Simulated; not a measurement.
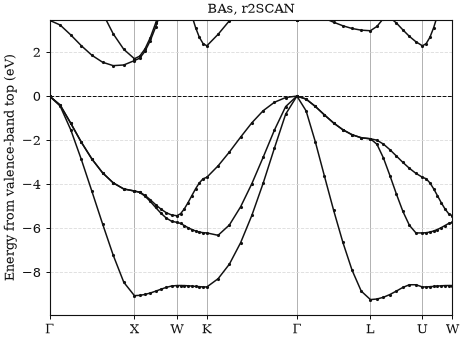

Band structure. Energies are counted from the top of the valence band. The path runs straight from each named point to the next.

**Which Bravais lattice do the labels of the path belong to?**

A face-centred cubic lattice: the path Γ–X–W–K–Γ–L–U–W runs through the special points of its Brillouin zone.

System: zincblende BAs, space group F-43m, 2 atoms in the primitive cell.

Space group F-43m (No. 216). a = 4.777 Å, b = 4.777 Å, c = 4.777 Å, α = 90.00°, β = 90.00°, γ = 90.00°
```tsv
atom	site	symmetry	x	y	z
As	4c	-43m	0.2500	0.2500	0.2500
B	4a	-43m	0.0000	0.0000	0.0000
```

Computed with an electronic-structure code: r2SCAN, all-electron LAPW, no spin polarisation, no spin-orbit coupling, 10×10×10 k mesh.

**Metal, semiconductor or insulator, and what is the gap?**

A semiconductor. The gap along this path is 1.38 eV and indirect, from the valence-band top at Γ to the conduction-band bottom between Γ and X; the smallest direct gap is 3.44 eV, at Γ.

Spin-orbit coupling is left out, which matters for As. LDA, GGA and most meta-GGA functionals understate gaps.

Run time: a run of the r2SCAN band structure behind this (2 atoms in its input) needed 16 s of wall time on one thread of Arm Neoverse V2, with a peak memory of 0.3 GiB. The host was shared, so the time is rough. The program was a development build.
